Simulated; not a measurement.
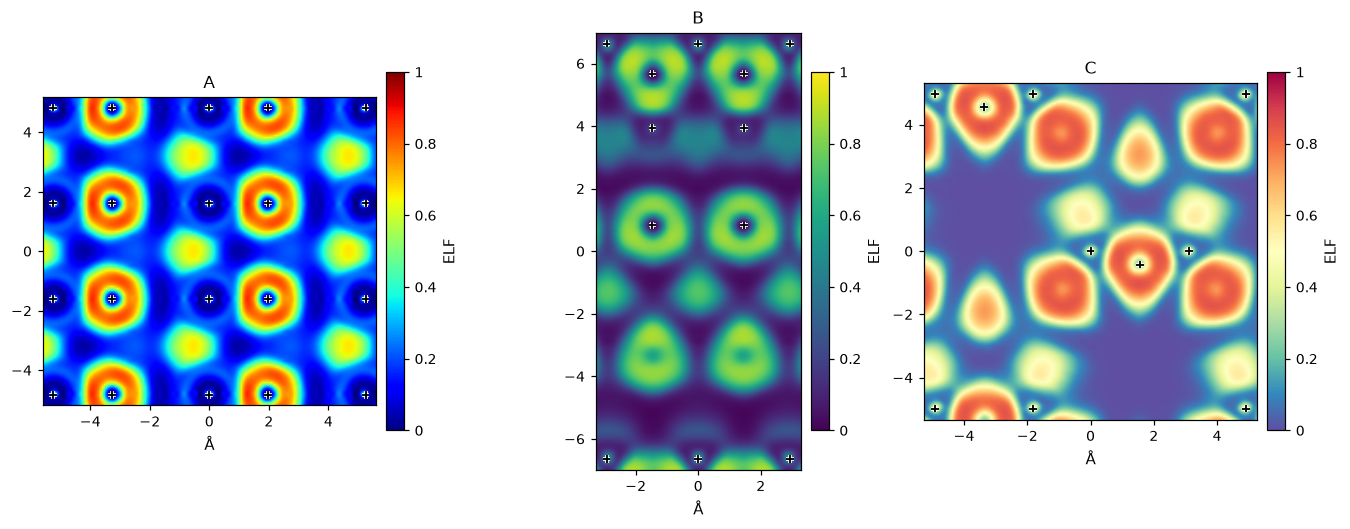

The ELF of 3 systems, each on a plane through atoms (crosses mark nuclei in the plane).

All numbers below come from an electronic-structure code, DFT, PBE, plane waves, PAW.

System 1: GaN, the (11̄0) plane of the conventional cell. Space group P6₃mc; started from the 4H polytype prototype, which need not be the ambient phase.

System 2: Si3N4, the (110) plane of the conventional cell. Space group P6₃/m; started from the measured structure prototype, which need not be the ambient phase.

```
Si N
1.0
     7.66362    0.00000    0.00000
    -3.83181    6.63689    0.00000
     0.00000    0.00000    2.92644
Si N
6 8
Direct
  0.76891 0.17501 0.25000
  0.59390 0.76891 0.75000
  0.82499 0.59390 0.25000
  0.23109 0.82499 0.75000
  0.40610 0.23109 0.25000
  0.17501 0.40610 0.75000
  0.03083 0.33000 0.25000
  0.70083 0.03083 0.75000
  0.67000 0.70083 0.25000
  0.96917 0.67000 0.75000
  0.29917 0.96917 0.25000
  0.33000 0.29917 0.75000
  0.66667 0.33333 0.25000
  0.33333 0.66667 0.75000
```

System 3: SiO2, the (011̄) plane of the conventional cell. Space group Ima2; started from the measured structure prototype, which need not be the ambient phase; not relaxed (largest force 0.3 eV/Å); computed pressure about 4 GPa in this cell.

```
Si O
1.0
     9.83712    0.00000    0.00000
     0.00000   -8.54544    0.00000
     0.00000    0.00000   -5.10382
Si O
8 16
Direct
  0.09201 0.65018 0.49962
  0.59201 0.15018 0.99962
  0.40799 0.84982 0.99962
  0.90799 0.34982 0.49962
  0.40799 0.65018 0.49962
  0.90799 0.15018 0.99962
  0.09201 0.84982 0.99962
  0.59201 0.34982 0.49962
  0.05877 0.78671 0.29038
  0.55877 0.28671 0.79038
  0.44123 0.71329 0.79038
  0.94123 0.21329 0.29038
  0.44123 0.78671 0.29038
  0.94123 0.28671 0.79038
  0.05877 0.71329 0.79038
  0.55877 0.21329 0.29038
  0.25000 0.60060 0.47648
  0.75000 0.10060 0.97648
  0.25000 0.89940 0.97648
  0.75000 0.39940 0.47648
  0.00000 0.50000 0.43810
  0.50000 0.00000 0.93810
  0.00000 0.00000 0.93810
  0.50000 0.50000 0.43810
```

### Match each panel to its system.

Panel A is system 1, GaN: the plane holds Ga and N. Ga–N (1.97 Å): the ELF peaks at about 0.85 in the valence shell of N, 0.7 Å from its nucleus, and is about 0.45 at the midpoint. Panel B is system 2, Si3N4: the plane holds Si and N. Si–N (1.75 Å): the ELF peaks at about 0.90 between the atoms: a polar covalent bond. Panel C is system 3, SiO2: the plane holds Si and O. Si–O (1.62 Å): the ELF peaks at about 0.85 between the atoms (a polar covalent bond).

Wall time of the runs: PBE band structure (12 atoms), 23 s on one NVIDIA H100 GPU, with 2 threads; PBE relaxation (2 runs, 8 to 14 atoms), 29 to 68 s each on 2 threads, plus one NVIDIA H100 GPU for one of the runs. They ran on 2 threads of AMD EPYC 7R13 (Zen 3), plus one NVIDIA H100 GPU for 2 of the runs. Launch command of the longest: `dft run input.yaml --threads 2 --pin off --max-ram 20275MiB --backend cpu --events-out ev --progress --plain --runs-dir out`. This isn't a like-for-like benchmark. The hosts were shared, so the times are rough. The program was a development build.
